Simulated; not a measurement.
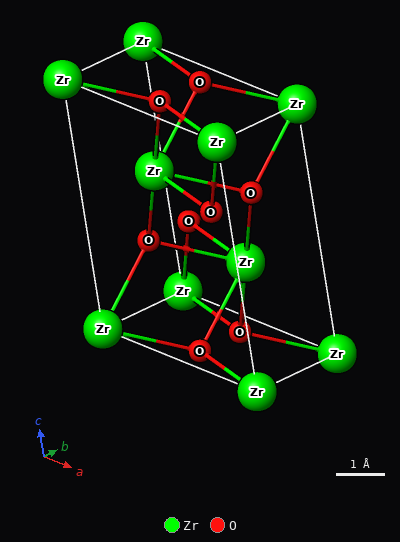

Figure 1. The structure (ball-and-stick view of the cell of the calculation, seen slightly off an axis). An atom can appear more than once, as a periodic image. Near neighbours in the periodic cell (some may lie outside the picture): Zr has 8 O at 2.22 Å; O has 4 Zr at 2.22 Å.

Single-point calculation of ZrO2

The run: single-point calculation of ZrO2 (Fm-3m, 9 atoms in the cell). Method and program: DFT PBE, scalar-relativistic, plane waves, PAW, no spin polarisation.

The structure derives from a Materials Project entry. It belongs to a series of runs on one base structure; here: band edges sought over the zone.

Log:
```
Engine: dft, aarch64-unknown-linux-gnu
Pseudopotentials: kind: paw
Pseudopotential: Zr, paw, valence charge 12, recommended cutoff 420 eV (normal), Zr.paw
Pseudopotential: O, paw, valence charge 6, recommended cutoff 420 eV (normal), O.paw
Functional definition: PBE
  parameter kappa = 0.804
  parameter beta = 0.06672455060314922
  exchange = pbe_x(kappa = kappa, mu = beta*pi^2/3)
  correlation = pbe_c(beta = beta)
Crystal: 9 atoms, lattice volume = 100.417 Å³
Basis set: ecut = 420 eV, 1961 PW (Γ), exchange–correlation on 50×72×90 points (8 copies of the dense FFT grid, shifted against one another)
Bands: 45, of which v1, the nominal top of the filled ones, is band 36 counted from 1 (35 counted from 0)
Symmetry: 24 space group operations
Space group: Fm-3m (ITA 225), of the structure as read, at distance tolerance 4.6e-5 Å
k-points: 95 of 512
Non-local potential: Zr, projectors of the file, l = 0: 3, l = 1: 2, l = 2: 2, l = 3: 2
Non-local potential: O, projectors of the file, l = 0: 2, l = 1: 2, l = 2: 1
PAW form: soft (Blöchl's): semilocal exchange-correlation on the pseudo side does not see the compensation charge
PAW one-centre angular grid: Zr, 590 points (default); XC on 64 Gauss nodes
PAW one-centre angular grid: O, 110 points (default); XC on 64 Gauss nodes
Initial density: read from a saved state, or passed on in memory by an earlier SCF of this step, an earlier step, the calling program or the single point that the run made first
Initial wavefunctions: pseudopotential atomic-orbital guess
Functional: x = pbe(κ = 0.804, μ = 0.2195149727645171), c = pbe(β = 0.06672455060314922)
iter 1 solved again at ethr=4.69e-9 eV; its pass at ethr=3.10e-3 eV (dr2=3.38e-6 eV) is discarded
SCF iter   1: F=—  HF=-15971.460855 eV  |F-HF|=—  |Δ(HF+E_count)|=         —  Δρ=9.34e-7  dr2=6.09e-10  ethr=4.69e-9  ⟨swp⟩=4.3  Hψ=30513  notcnv=0
preconditioner: auto → Resta (q_TF=auto, 2.581 Å⁻¹)  ε∞=4.3  [insulator: Δε(μ)=3.317 eV  Ē_g=16.520 eV  σ=0.020 eV  W_gap=1.00  n_scr=34 (ndim 8)  ℏωp=30.1 eV  f_vac=0.025  D(μ)=0.00/eV (n_scr^D=0)  ε∞_Penn≈4.3]
SCF iter   2: F=-15971.460856 eV  HF=-15971.460856 eV  |F-HF|=1.69e-10  |Δ(HF+E_count)|=   8.25e-7  Δρ=3.02e-7  dr2=1.25e-10  ethr=1.00e-12  ⟨swp⟩=6.0  Hψ=13412  notcnv=0
SCF 1 converged in 2 iterations: F = -15971.460856 eV  dr2 = 1.25e-10
  greatest PAW one-centre occupation: 0.995 electrons in one spin orbital (limit 2), on the Zr atom at site 2 (counted from 0), in its partial waves of l = 0
NSCF: frozen V_eff on 46 k-points
NSCF: frozen V_eff on 46 k-points
NSCF: frozen V_eff on 46 k-points
NSCF: frozen V_eff on 28 k-points
NSCF: frozen V_eff on 14 k-points
NSCF: frozen V_eff on 23 k-points
NSCF: frozen V_eff on 17 k-points
NSCF: frozen V_eff on 16 k-points
NSCF: frozen V_eff on 15 k-points
NSCF: frozen V_eff on 4 k-points
NSCF: frozen V_eff on 3 k-points
NSCF: frozen V_eff on 10 k-points
NSCF: frozen V_eff on 4 k-points
NSCF: frozen V_eff on 3 k-points
NSCF: frozen V_eff on 10 k-points
NSCF: frozen V_eff on 4 k-points
NSCF: frozen V_eff on 3 k-points
NSCF: frozen V_eff on 3 k-points
SCF converged after 2 iterations
Free energy (F): -15971.460856 eV
Harris-Foulkes:  -15971.460856 eV  (|F-HF|=1.69e-10)
Internal energy: -15971.460856 eV  (E = F + TS)
E sigma→0 (E₀):  -15971.460856 eV
Fermi energy:    13.565406 eV
--- Per-component energies (eV) ---
  E_band       = -199.956982
  E_kinetic    = 2059.778336
  E_local      = -3455.018461  (includes V_loc(G=0)·N_el)
  E_nonlocal   = 513.304108
  E_hartree    = 1139.554866
  E_xc         = -935.308594
  E_vxc        = -1147.740821  (∫ρ·V_xc dr)
  E_paw        = -9806.135743  (= ΣΔE_a)
  E_vpaw       = -449.405167  (= ΣTr[D̂ρ^β])
  E_aug_tail   = 0.014957  (compensation charges beyond the density's cutoff)
  E_ewald      = -5487.650325
  E_smearing   = -0.000000  (= −TS)
  E_closure    = 0.000000  (closes the sum)
  Σ components = -15971.460856   (vs F -15971.460856, Δ=0.00e0)
--- Forces (eV/Å), atoms counted from 1 ---
  atom   1  Zr     0.00000000    -0.00000000     0.00000000
  atom   2  Zr     0.00000000    -0.00000000     0.00000000
  atom   3  Zr     0.00000000     0.00000000    -0.00000000
  atom   4  O     -0.00000000     0.00000000    -0.00000801
  atom   5  O      0.00000000     0.00000000    -0.00000801
  atom   6  O      0.00000000     0.00000000    -0.00000801
  atom   7  O     -0.00000000     0.00000000     0.00000801
  atom   8  O      0.00000000    -0.00000000     0.00000801
  atom   9  O     -0.00000000     0.00000000     0.00000801
  max |Σ_I F_I| component: 1.16e-17 eV/Å
--- Stress (GPa, compression-positive) ---
        0.003671       0.000431      -0.000000
        0.000431       0.003671      -0.000000
        0.000000      -0.000000       0.003034
  P = ⅓ Tr σ = 0.0035 GPa (0.035 kbar)
--- Band table (eV; the first three rows and the last of 95) ---
  k-point 0: bands = ["-36.2470", "-36.1930", "-36.1930", "-14.5236", "-14.5236", "-14.4703", "-14.4703", "-14.1749", "-14.1749", "-14.0640", "-14.0640", "-14.0640", "-6.2184", "-4.7128", "-4.7128", "-4.4118", "-4.4118", "-3.7137", "6.7631", "6.7631", "6.7631", "6.9909", "6.9909", "8.2640", "8.2640", "8.9582", "8.9582", "9.2934", "9.2934", "10.8266", "10.8266", "11.2710", "11.2710", "11.3791", "11.3792", "11.3792", "15.2240", "15.2240", "15.8085", "15.8085", "16.5714", "16.5714", "18.1993", "18.1993", "18.3740"]
  k-point 1: bands = ["-36.2451", "-36.1973", "-36.1907", "-14.6152", "-14.5189", "-14.4242", "-14.3941", "-14.1958", "-14.1523", "-14.0947", "-14.0697", "-14.0657", "-6.1536", "-4.7637", "-4.7370", "-4.4514", "-4.3405", "-3.7619", "6.6704", "6.8021", "6.8115", "6.8918", "7.1925", "8.3362", "8.4300", "8.8161", "8.8655", "9.1109", "9.7338", "10.5606", "10.7060", "11.1862", "11.2125", "11.2396", "11.3896", "11.5791", "15.2872", "15.3443", "15.7084", "15.8759", "16.5598", "16.5689", "17.9349", "18.4047", "18.4769"]
  k-point 2: bands = ["-36.2396", "-36.2038", "-36.1897", "-14.6889", "-14.5249", "-14.3272", "-14.3127", "-14.2126", "-14.1776", "-14.1301", "-14.0880", "-14.0710", "-5.9724", "-4.9057", "-4.8012", "-4.4391", "-4.2631", "-3.8910", "6.3600", "6.9072", "6.9550", "7.2575", "7.2588", "8.3409", "8.5287", "8.7980", "8.8157", "9.3365", "9.9409", "10.0949", "10.5594", "10.7916", "10.8901", "11.3013", "11.4152", "11.7831", "15.4335", "15.6318", "15.6612", "15.8334", "16.5144", "16.5640", "17.7250", "18.5112", "18.7001"]
  k-point 94: bands = ["-36.2002", "-36.2002", "-36.1894", "-14.6608", "-14.6608", "-14.5007", "-14.5007", "-14.2309", "-14.2267", "-14.2267", "-14.1464", "-14.1464", "-5.0813", "-5.0813", "-4.5213", "-4.5213", "-4.2015", "-4.2015", "7.2302", "7.3096", "7.5309", "7.5309", "7.9884", "7.9884", "8.7768", "8.7768", "9.5558", "9.5558", "9.9987", "9.9987", "10.1350", "10.1350", "10.5482", "10.6824", "10.6824", "11.7096", "15.8953", "15.8953", "16.0594", "16.0594", "16.2832", "16.4115", "17.8656", "17.8656", "18.0637"]
```

The run was set up as follows.

The input:
```yaml
crystal:
  lattice:
    - [-2.5579141812, -2.5579141812, 0.0]
    - [0.0, 0.0, 5.1158283624]
    - [-2.5579141812, 5.1158283624, -2.5579141812]
  atoms:
    - { symbol: Zr, position: [0.0, 0.0, 0.0] }
    - { symbol: Zr, position: [0.3333333333, 0.3333333333, 0.6666666667] }
    - { symbol: Zr, position: [0.6666666667, 0.6666666667, 0.3333333333] }
    - { symbol: O, position: [0.5, 0.25, 1.0] }
    - { symbol: O, position: [0.8333333333, 0.5833333333, 0.6666666667] }
    - { symbol: O, position: [0.1666666667, 0.9166666667, 0.3333333333] }
    - { symbol: O, position: [0.5, 0.75, 0.0] }
    - { symbol: O, position: [0.8333333333, 0.0833333333, 0.6666666667] }
    - { symbol: O, position: [0.1666666667, 0.4166666667, 0.3333333333] }
basis:
  ecutwfc: 420
kpoints:
  mp_grid: { grid: [8, 8, 8] }
  band_path: { path: [VBM, CBM], npoints: 2 }
hamiltonian:
  xc: pbe
scf:
  occupations: { method: gaussian, width: 0.02 }
output:
  forces: true
  stress: true
  eigenvalues: true
checkpoint:
  read: start.run
  write: ck
  compress: false
  write_wavefunctions: false
  write_every: 100000
```

Launched with:
```bash
dft run input.yaml --threads 2 --pin off --max-ram 5120MiB --backend cpu --events-out ev --progress --plain --runs-dir out
```

Key numbers:

```csv
quantity,value
outcome,converged
space group (tolerance 0.01 Å),Fm-3m (225)
electrons treated,72
free energy,−15971.4609 eV
Fermi energy,13.565 eV
gap on the k-point mesh,3.32 eV
gap on the band path,3.32 eV
pressure,0.00 GPa
largest force (length of the vector),under 0.001 eV/Å
hardware,"2 threads of Arm Neoverse V1, 24 GiB of memory available, shared host"
wall time,25 s (CPU time 50 s)
peak memory,0.57 GiB
```
